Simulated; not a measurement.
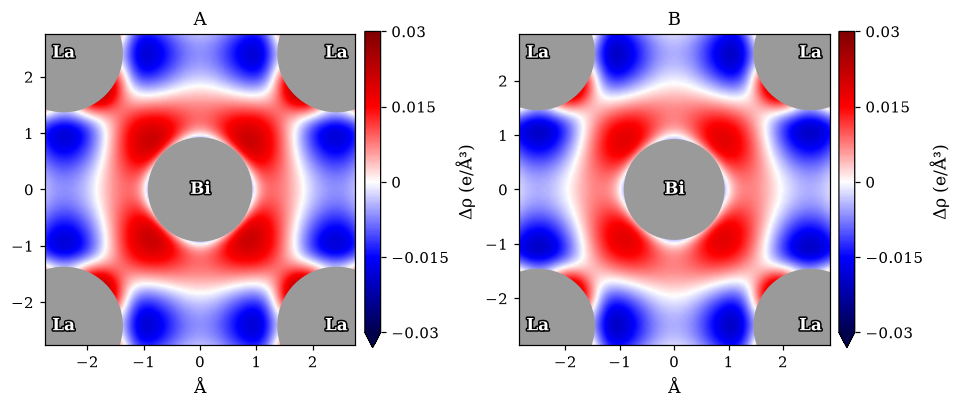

LaBi3: deformation density on the (001) plane of the conventional cell at two volumes, with the same fractional coordinates and one colour scale. Grey discs cover the cores. Panel A has 90 % of the volume of panel B.

Space group Pm-3m. The cell comes from a database of computed structures, not from a measurement.

The calculation used DFT PBE, scalar-relativistic, plane waves, PAW.

How do bonds, bonding charge and pressure respond to this change of volume?

From B to A, Bi–La goes from 3.54 to 3.42 Å, and Δρ at its midpoint from +0.010 to +0.013 e/Å³. The pressure is 0.5 GPa in B and 7.6 GPa in A. The rearranged charge is 0.12 e an atom in B and 0.12 e in A.

Timing: of two timed runs behind this (inputs of 4 atoms), the shorter needed 35 s of wall time and the longer 37 s, on one thread of Arm Neoverse N1. The hosts were shared, and the program was a development build.
